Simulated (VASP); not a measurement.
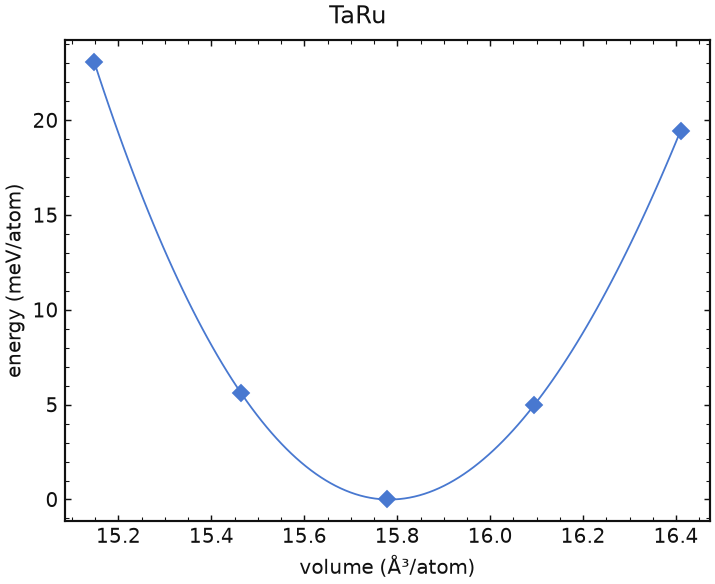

The plot gives the computed energy against volume for TaRu, space group Pm-3m (No. 221).

Structure:
```cif
data_structure
_symmetry_space_group_name_H-M 'P 1'
_symmetry_Int_Tables_number 1
_cell_length_a 3.1601
_cell_length_b 3.1601
_cell_length_c 3.1601
_cell_angle_alpha 90.000
_cell_angle_beta 90.000
_cell_angle_gamma 90.000
_cell_volume 31.56
loop_
_atom_site_label
_atom_site_type_symbol
_atom_site_fract_x
_atom_site_fract_y
_atom_site_fract_z
_atom_site_occupancy
Ta1 Ta 0.50000 0.50000 0.50000 1
Ru1 Ru 0.00000 0.00000 0.00000 1
```

Calculation (VASP 6.6.1): plane-wave DFT, no spin polarisation; energies at scaled volumes of the given cell, shape and fractions fixed, counted from the fit's minimum, third-order Birch-Murnaghan fit. Level: r2SCAN.

- k mesh: 8×8×8
- occupations: Fermi–Dirac
- smearing width: 0.05 eV
- potentials: VASP PAW PBE potentials, recommended
- wave cutoff: 520 eV

This calculation gives: equilibrium volume 15.78 Å³/atom and bulk modulus 269 GPa.

Now the level changes from r2SCAN to PBEsol. Predict the effect.

The equilibrium volume falls from 15.78 to 15.52 Å³/atom (−1.6 %) and the bulk modulus hardly changes (269 and 273 GPa).

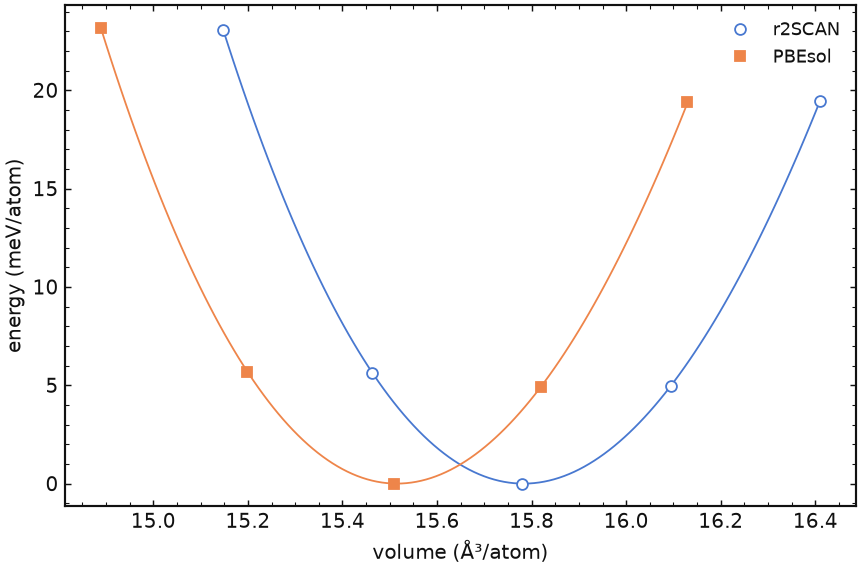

The two results together.

V0 and the bulk modulus come from third-order Birch–Murnaghan fits.

Wall-clock times with 2 atoms in the input: PBEsol equation of state (4 runs), 5.9 to 30 s each on one MPI rank of Intel Xeon 6975P-C (Granite Rapids); r2SCAN equation of state (6 runs), 35 s to 3.4 min each on one MPI rank of Intel Xeon Platinum 8488C (Sapphire Rapids). Launch command: `mpirun -np 1 vasp_std > vasp.out`. This isn't a like-for-like benchmark. The hosts were shared with other jobs, which can slow a run.
